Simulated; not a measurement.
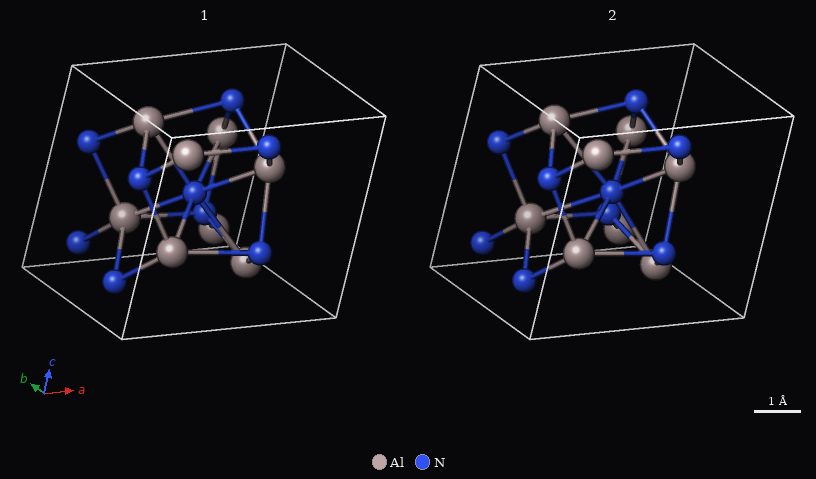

Two geometries of a defect cell of composition Al8N9 (cell charge −2) (coarse preliminary run), drawn at one scale. One is the start of a relaxation, the other its converged end. A ball-and-stick model of the cell of the calculation (origin shifted), seen slightly off an axis.

These are results of DFT PBE, scalar-relativistic, plane waves, PAW, not measurements. Set-up: plane-wave cutoff 420 eV; k-point mesh 1 × 1 × 1; occupations gaussian; smearing width 0.01 eV; collinear spin; atoms relaxed in a fixed cell; force threshold 0.025 eV/Å; at most 45 steps.

> Which one is relaxed?

Structure 1 is the relaxed one. Case: N interstitial, charge -2, atoms relaxed at the host's cell. After 5 accepted moves (6 points after the start) the energy has fallen by 0.615 eV per cell of the calculation. The largest force component goes from 1.5 to 0.011 eV/Å. 1 step only repeated the SCF at the same geometry. The largest move is that of an N atom, 0.22 Å along −a. Largest moves by element: N 0.22 Å, Al 0.06 Å. The lattice vectors keep their values. Some distances before and after: Al–N 2.213 → 2.029 Å, Al–N 2.038 → 2.095 Å, Al–N 1.931 → 1.987 Å, Al–N 1.951 → 2.005 Å. Among the angles between lasting bonds that change: Al–N–Al 86.9° → 94.3°, N–Al–N 122.1° → 129.2°, Al–N–Al 96.9° → 90.1°. Cost: 4.4 s on 4 threads of Arm Neoverse V2 (shared host), peak memory 0.26 GiB.

Limits of the set-up: the k-point mesh may be coarse for a cell with partly filled bands; the periodic images lie only 5.0 Å apart, so the values are limited by the cell's size; the cell is charged, on a uniform background, and energies carry no finite-size correction.
